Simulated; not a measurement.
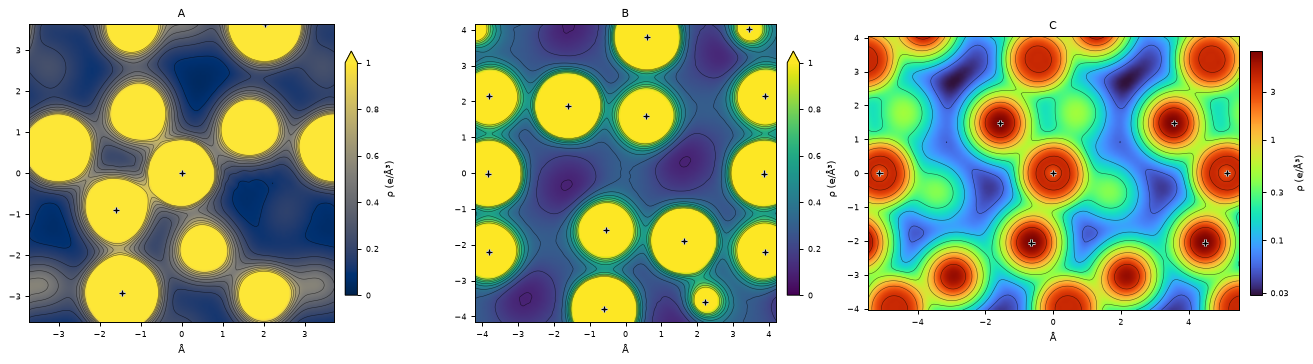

The valence pseudo-density of 3 systems, each on a plane through atoms (crosses mark nuclei in the plane).

All numbers below come from DFT PBEsol, scalar-relativistic, plane waves, PAW.

System 1: ZrO2, the (011̄) plane of the conventional cell. Space group P2₁/c; a structure from a database of computed crystals, not necessarily the ambient phase.

```
Zr O
1.0
     5.12822    0.00000   -0.00739
     0.00000    5.21127    0.00000
    -0.87703    0.00000    5.22230
Zr O
4 8
Direct
  0.72281 0.95676 0.79061
  0.72281 0.54324 0.29061
  0.27719 0.45676 0.70939
  0.27719 0.04324 0.20939
  0.07003 0.16343 0.84124
  0.07003 0.33657 0.34124
  0.55139 0.25773 0.02034
  0.44861 0.75773 0.47966
  0.55139 0.24227 0.52034
  0.44861 0.74227 0.97966
  0.92997 0.66343 0.65876
  0.92997 0.83657 0.15876
```

System 2: Zr7NiO16 (cell charge +1, with a compensating background) (cell with a defect), the (001) plane of the calculation cell. Spin-polarised.

```yaml
crystal:
  lattice:
    - [-4.25119, 0.00000, -5.21492]
    - [5.12822, 5.21127, -0.00739]
    - [5.12822, -5.21127, -0.00739]
  atoms:
    - { symbol: Ni, position: [0.15531, 0.44386, 0.45437] }
    - { symbol: Zr, position: [0.21597, 0.95053, 0.99505] }
    - { symbol: Zr, position: [0.70929, 0.49473, 0.94120] }
    - { symbol: Zr, position: [0.72354, 0.99728, 0.45547] }
    - { symbol: Zr, position: [0.29702, 0.01436, 0.55686] }
    - { symbol: Zr, position: [0.28474, 0.51291, 0.07494] }
    - { symbol: Zr, position: [0.79166, 0.05603, 0.01904] }
    - { symbol: Zr, position: [0.78433, 0.55223, 0.50866] }
    - { symbol: O, position: [0.14147, 0.68591, 0.50853] }
    - { symbol: O, position: [0.13816, 0.19674, 0.00425] }
    - { symbol: O, position: [0.64965, 0.01409, 0.69612] }
    - { symbol: O, position: [0.62936, 0.51830, 0.18332] }
    - { symbol: O, position: [0.97751, 0.40184, 0.15116] }
    - { symbol: O, position: [0.97342, 0.88407, 0.62269] }
    - { symbol: O, position: [0.56754, 0.34411, 0.63111] }
    - { symbol: O, position: [0.53502, 0.85972, 0.12422] }
    - { symbol: O, position: [0.47851, 0.12989, 0.89744] }
    - { symbol: O, position: [0.45176, 0.60007, 0.40449] }
    - { symbol: O, position: [0.05150, 0.14297, 0.37459] }
    - { symbol: O, position: [0.03277, 0.61470, 0.87360] }
    - { symbol: O, position: [0.34402, 0.46925, 0.73643] }
    - { symbol: O, position: [0.36708, 0.99358, 0.31067] }
    - { symbol: O, position: [0.85927, 0.81179, 0.99351] }
    - { symbol: O, position: [0.86105, 0.31255, 0.47084] }
```

System 3: Ta16HN16 (cell with a defect), the (11̄0) plane of the calculation cell. Computed without spin polarisation.

### Match each panel to its system.

Panel A is system 2, Zr7NiO16: the plane holds Ni, Zr and O. Ni–O (1.84 Å): the density is about 0.87 e/Å³ at the midpoint. Panel B is system 3, Ta16HN16: the plane holds Ta, N and H. Ta–H (1.81 Å): the density is about 1.1 e/Å³ at the midpoint. Panel C is system 1, ZrO2: the plane holds Zr and O. Zr–O (2.15 Å): ρ at the midpoint is about 0.6 e/Å³.

Wall times: PBEsol cell relaxation (12 atoms), 1.9 min on 4 threads of Arm Neoverse V2; PBEsol relaxation (2 runs, 24 to 33 atoms), 2.2 to 6 min each on 4 threads of Intel Xeon 6975P-C (Granite Rapids). Launch command: `dft run input.yaml --threads 4 --pin off --max-ram 10240MiB --backend cpu --events-out ev --progress --plain --runs-dir out`. Each time covers all that its run computed. The hosts were shared, and the program was a development build.
